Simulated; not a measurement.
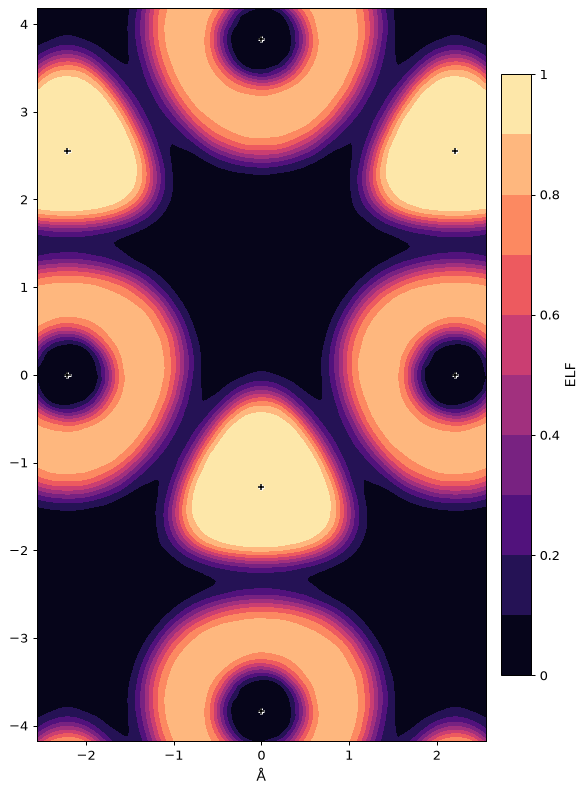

The ELF on a plane through atoms (crosses mark nuclei in the plane).

Level of theory: DFT, r2SCAN+rVV10, plane waves, PAW.

Candidates:
A. CsGaH$_{4}$, a = 3.45 Å, b = 3.45 Å, c = 6.50 Å, α = 90.00°, β = 90.00°, γ = 90.00°. Space group P4/mmm; a cell that goes back to a database of computed crystals (as listed there, or changed since), not necessarily the ambient phase; started from the NaHoF4-123 prototype, which need not be the ambient phase.
B. BaH$_{2}$, a = 4.42 Å, b = 4.42 Å, c = 5.91 Å, α = 90.00°, β = 90.00°, γ = 120.00°. Space group P6₃/mmc; a cell that goes back to a database of computed crystals (as listed there, or changed since), not necessarily the ambient phase; started from the database structure prototype, which need not be the ambient phase.
C. TlGaSe$_{2}$, a = 6.21 Å, b = 6.21 Å, c = 10.85 Å, α = 90.00°, β = 90.00°, γ = 90.00°. Space group I4₁/amd; started from the I-III-VI2 or I-V-VI2 ordering on rocksalt lattice prototype, which need not be the ambient phase.

Which candidate gave the map?

Answer. Candidate B: BaH$_{2}$ on the (001) plane of the conventional cell, which holds Ba and H. Ba–H (2.55 Å): the ELF climbs to about 1 towards the hydrogen: a hydride-like H with a filled shell, bound largely ionically.

Wall times: r2SCAN+rVV10 single point (2 runs, 6 to 8 atoms), 11 to 19 s each on 2 to 4 threads of Intel Xeon Platinum 8488C (Sapphire Rapids); r2SCAN+rVV10 relaxation (6 atoms), 18 s on 2 threads of AMD EPYC 9R45 (Zen 5). The times give a sense of scale, and aren't a controlled comparison. The hosts were shared, and the program was a development build.
